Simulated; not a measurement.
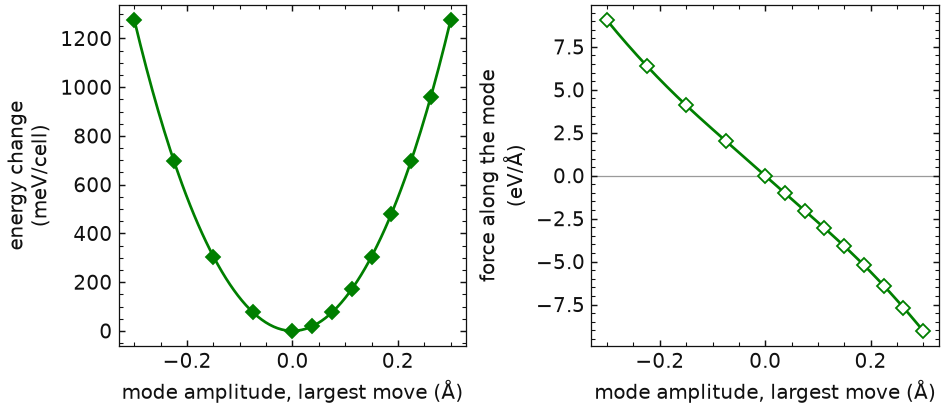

The picture above shows the energy change and force along the mode against mode amplitude for Ti, space group P6/mmm (No. 191).

Structure:
```
CELL_PARAMETERS angstrom
0.00000 0.00000 2.79879
4.51529 0.00000 0.00000
0.00000 7.82071 0.00000
ATOMIC_POSITIONS crystal
Ti 0.00000 0.00000 0.00000
Ti 0.00000 0.50000 0.50000
Ti 0.50000 0.00000 0.33333
Ti 0.50000 0.50000 0.83333
Ti 0.50000 0.50000 0.16667
Ti 0.50000 0.00000 0.66667
```

Displacement pattern for amplitude 1 (x, y, z for each atom, in the order of the cell):
```csv
atom,x,y,z
Ti1,0.00,1.00,0.00
Ti2,0.00,-1.00,0.00
Ti3,0.00,-0.57,0.00
Ti4,0.00,0.57,0.00
Ti5,0.00,0.57,0.00
Ti6,0.00,-0.57,0.00
```

Computed with an electronic-structure code: a normal mode of the cell frozen into a crystal at growing amplitude, by plane-wave density functional theory with PAW datasets, free energies less that of the undisturbed cell; scalar-relativistic. Level: PBEsol, no spin polarisation.

wave cutoff 420 eV; k mesh 18×10×6; occupations Gaussian; smearing width 0.15 eV; k shift (0, 0, 0) (mesh steps); start relaxed.

The points at mode amplitude −0.225, −0.075, 0.15 and 0.3 follow from computed ones by symmetry.

Q: Is the given structure stable along this path?

A: Yes: the energy rises on both sides of the starting structure, which is therefore a minimum along this path.

Q: How does the force along the mode vary with mode amplitude?

A: It falls from 9.0 eV/Å at mode amplitude −0.3000 Å to −9.0 eV/Å at 0.3000 Å, and changes sign near 0.000 Å.

Timing: 9 of the runs behind this (PBEsol single point; inputs of 6 atoms) needed 37 to 57 s of wall time each (median 44 s), on 2 threads of AMD EPYC (Zen 3). Launch command: `dft run input.yaml --threads 2 --pin off --max-ram 5120MiB --backend cpu --events-out ev --progress --plain --runs-dir out`. The hosts were shared, so the times are rough. The program was a development build.
